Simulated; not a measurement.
**A point defect in ZrSe3: densities and their changes**

Supercell: a = 10.92 Å, b = 12.08 Å, c = 13.17 Å, α = 105.97°, β = 96.85°, γ = 110.35°.

The calculation used an electronic-structure code, DFT PBE, scalar-relativistic, plane waves, PAW.

Core electrons are frozen (PAW), so the maps are meaningful between the atoms, not at the nuclei.

## 1. The defect

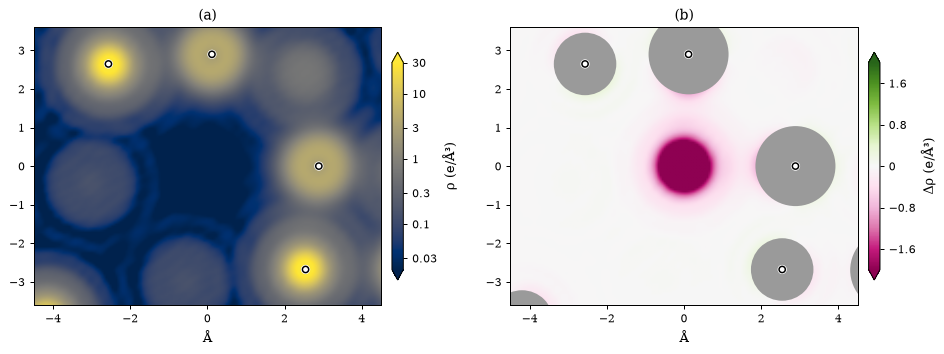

A point defect in ZrSe3, in a 64-site supercell (relaxed): (a) valence pseudo-density and (b) its difference from the perfect crystal, on a plane through the defect site (centre) and two of its neighbours; periodic copies of the defect may show near the edges. Circles mark nuclei; grey discs cover the cores in (b).

Host space group P2_1/m; k mesh 1×1×1 (Γ alone, too coarse to place levels well against the band edges), Gaussian smearing of 0.05 eV; spin-polarised. The defect started at one place with small seeded moments; other sites and spin states weren't tried.

Question: Which defect is it: a zirconium vacancy, a selenium vacancy or interstitial Li?

Answer: A selenium vacancy: the site holds no atom, and the density that its bonds or shells gave is missing. Counted by group (filled d shells left out), the cell holds 6 valence electrons fewer than the perfect one, and no moment.

## 2. States near the Fermi level

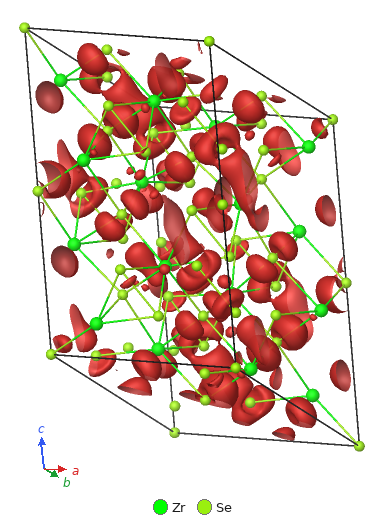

A selenium vacancy in ZrSe3 (64-site supercell, relaxed). Density of the Kohn–Sham states between −0.20 and −0.11 eV from the Fermi level (set midway between the highest filled and lowest empty level), scaled to one electron: red surface at 0.003 1/Å³, in the supercell (defect at the centre) seen at an oblique angle.

Question: Is this a localised defect state, and where does it sit?

Answer: The summed density of these states is spread over much of the cell: under 10 % lies on the four atoms within 3.1 Å of the site, out of 63.
- Shares are sums over atomic cells sized by the Bader volumes.
- Projected on a minimal set of atomic orbitals, a measure other than the cells, its character is Se 4p (85 %) and Zr 4d (10 %).
- The window holds 4 spin-orbitals, filled.
- The perfect supercell's gap on this k mesh is 0.4 eV (semilocal functionals narrow gaps, and a coarse mesh can miss the band edges).

## 3. Another window

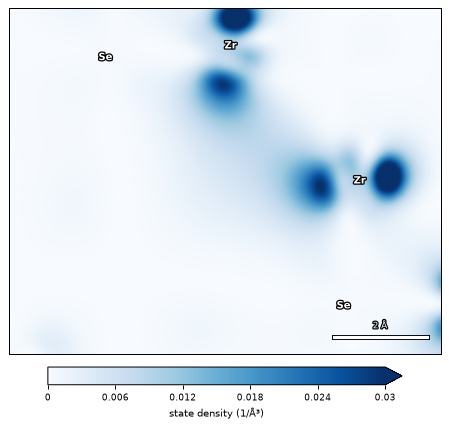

A selenium vacancy in ZrSe3 (64-site supercell, relaxed). Density of the Kohn–Sham states between +0.68 and +0.75 eV from the Fermi level (set midway between the highest filled and lowest empty level), scaled to one electron: a map on a plane through the defect site (centre) and two of its neighbours; periodic copies of the defect may show near the edges.

Question: Is this a localised defect state, and where does it sit?

Answer: The summed density of these states is spread over much of the cell: about 25 % lies on the four atoms within 3.1 Å of the site, out of 63. Shares are sums over atomic cells sized by the Bader volumes. Projected on a minimal set of atomic orbitals, a measure other than the cells, its character is Zr 4d (70 %) and Se 4p (20 %). The window holds 4 spin-orbitals, empty. The perfect supercell's gap on this k mesh is 0.4 eV (semilocal functionals narrow gaps, and a coarse mesh can miss the band edges).

## 4. Changing the charge

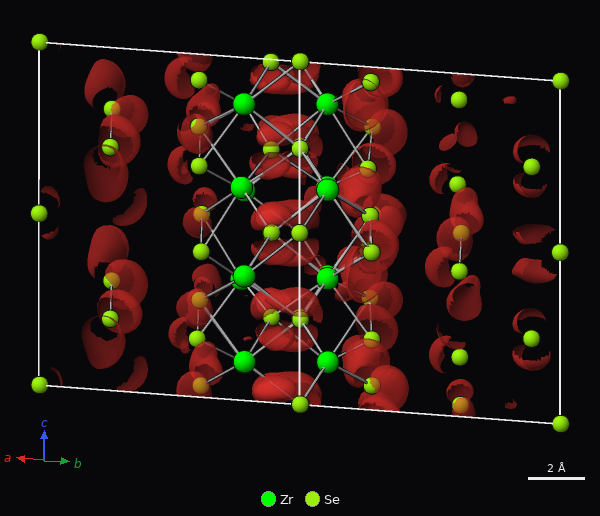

A selenium vacancy in ZrSe3 (64-site supercell, charge +1 at the neutral defect's positions). Change of density from the neutral defect, for each electron removed, positive where density is lost: red surfaces at +0.002, none at −0.002 1/Å³, in the supercell (defect at the centre) seen along [110] (the regions close to the nuclei are left out). Cores are masked to 1.0 Å (Zr) and 0.8 Å (Se).

Host space group P2_1/m; k mesh 1×1×1 (Γ alone, too coarse to place levels well against the band edges), Gaussian smearing of 0.05 eV; spin-polarised; the charge is compensated by a uniform background, with no correction for the cell's size. The defect started at one place with small seeded moments; other sites and spin states weren't tried.

Question: Where does the charge come from or go?

Answer: The map is the change of the whole density, so it holds the host's screening as well as the carrier: under 10 % of it stands above the even share that like atoms far from the site hold, and under 10 % lies on the four atoms within 3.1 Å of the site, out of 63.
- Shares are sums over atomic cells sized by the Bader volumes.
- Neither charge state keeps a moment in this calculation; in the one with an odd electron count both spins share partly filled bands, which isn't shown to be the ground state.
- The charged cell has no gap at its Fermi level and the moment changes by less than the charge: the charge is exchanged largely with partly filled bands or levels, so in this small cell it isn't a clean charge state of the defect, whatever the isolated defect does.

Run times: 5 timed runs behind this (inputs of 63 to 64 atoms) took 7.4 s to 4.1 min of wall time each (median 1.9 min), on 8 threads of Intel Xeon Platinum 8375C (Ice Lake). Launch command: `dft run input.yaml --threads 8 --pin off --max-ram 16384MiB --backend cpu --events-out ev --progress --plain --runs-dir out`. The machines were shared, so the times are rough. The program was a development build.
